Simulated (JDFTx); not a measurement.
# Energy of Li2Se along an even scaling of the cell

System: Li2Se (Fm-3m, 3 atoms in the cell).
Method: Kohn-Sham DFT of a periodic cell, PBEsol, PseudoDojo-SR-PBEsol-0.4.1-standard, no spin polarisation (JDFTx 1.7.0 (patched build)).

The 7 runs differ only in the geometry, by an even scaling of the cell at fixed fractional positions. The structure derives from an entry of the Crystallography Open Database.

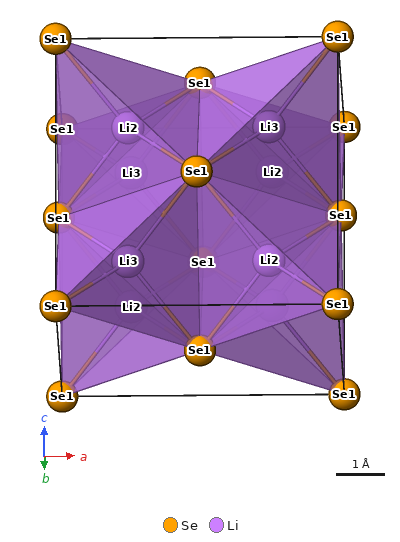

Figure 1. The structure of run 4 (polyhedral view of the cell 4 times as large as that of the calculation, set on its symmetry axes, seen at an oblique angle; polyhedra are completed across the faces of the cell; atoms are numbered from 1 in the order of the input). An atom can appear more than once, as a periodic image.

## Input of run 4
```
lattice \
    0.0000000000     5.6739026892     5.6739026892 \
    5.6739026892     0.0000000000     5.6739026892 \
    5.6739026892     5.6739026892     0.0000000000
coords-type Lattice
ion Se     0.0000000000     0.0000000000     0.0000000000 1
ion Li     0.7500000000     0.7500000000     0.7500000000 1
ion Li     0.2500000000     0.2500000000     0.2500000000 1

ion-species pseudo/Se.upf
ion-species pseudo/Li.upf
elec-cutoff 43 344
elec-ex-corr gga-PBEsol
kpoint-folding 8 8 8
elec-smearing Fermi 0.0018374661
elec-n-bands 17
electronic-SCF nIterations 100 energyDiffThreshold 1e-09
electronic-minimize nIterations 30 energyDiffThreshold 1e-7
forces-output-coords Cartesian

dump-name run.$VAR
dump End Ecomponents EigStats BandEigs Kpoints Forces Stress
```

Command:
```bash
jdftx -c 1 -i Li2Se.in -o Li2Se.out
```

Lattice vectors (Å) and fractional positions of run 4:
```
   0.000000    3.002500    3.002500
   3.002500    0.000000    3.002500
   3.002500    3.002500    0.000000
Se  0.000000  0.000000  0.000000
Li  0.750000  0.750000  0.750000
Li  0.250000  0.250000  0.250000
```

Run 6 differs from it as follows:
```diff
-    0.0000000000     5.6739026892     5.6739026892 \
-    5.6739026892     0.0000000000     5.6739026892 \
-    5.6739026892     5.6739026892     0.0000000000
+    0.0000000000     5.7485678660     5.7485678660 \
+    5.7485678660     0.0000000000     5.7485678660 \
+    5.7485678660     5.7485678660     0.0000000000
```

## Results, with one run withheld

```csv
run,volume per atom (Å³),"free energy per atom, from the lowest run given (meV)",pressure (GPa),gap on the mesh (eV)
1,16.962,1.79,1.18,2.79
2,17.323,0.03,0.38,2.81
3,17.684,0.00,−0.35,2.83
4,18.045,1.52,−1.01,2.84
5,18.406,4.46,−1.60,2.86
6,18.767,?,?,?
7,19.128,14.02,−2.63,2.89
```

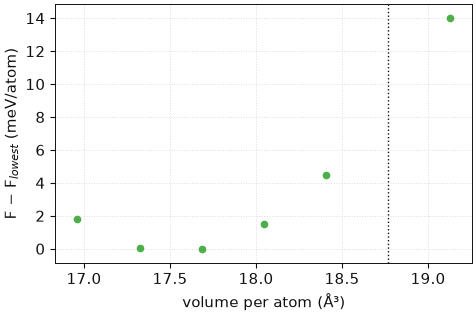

Figure 2. Free energy per atom of the runs given; the dotted line marks run 6.

Fit the runs given and predict run 6.

A cubic polynomial in V^(−2/3) (the Birch–Murnaghan form), fitted to the 6 runs given, misses them by under 0.01 meV per atom. With x = V^(−2/3) − 0.14613 Å⁻², it reads F = 0.74068 − 856.99 x + 1.971e+05 x² − 28681 x³ (meV per atom). At run 6 it gives 8.66 meV per atom, and the run itself gives 8.66. The slope of the fit gives a pressure −dF/dV of −2.13 GPa there, and the run prints −2.14 GPa. The fit has its minimum at 17.509 Å³ per atom, where V d²F/dV² gives 35.2 GPa: the bulk modulus at this level, since symmetry fixes the shape and the positions. The gap on the mesh goes, without turning, from 2.79 eV in run 1 to 2.89 eV in run 7; run 6 has 2.87 eV. These are gaps of this functional on this mesh, which can miss the band edges; they aren't the measured gap.

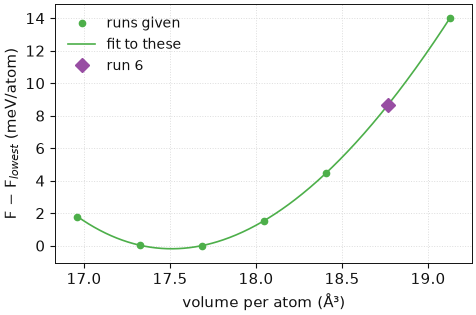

Figure 3. The fit and the withheld run.

## Some lines of the output (run 6)
```
[...]
unit cell volume = 379.935
     Etot =     -125.8456485901284481
        F =     -125.8456485901284481
	HOMO-LUMO gap: +0.105587
	Optical gap  : +0.113081 at state 0 ( [ +0.000000 +0.000000 +0.000000 ] spin 0 )
```

Cost: 7 timed runs behind this (PBEsol equation of state; inputs of 3 atoms) needed 35 to 49 s of wall time each (median 36 s), on one thread of AMD EPYC 9R45 (Zen 5). The hosts were shared with other jobs.
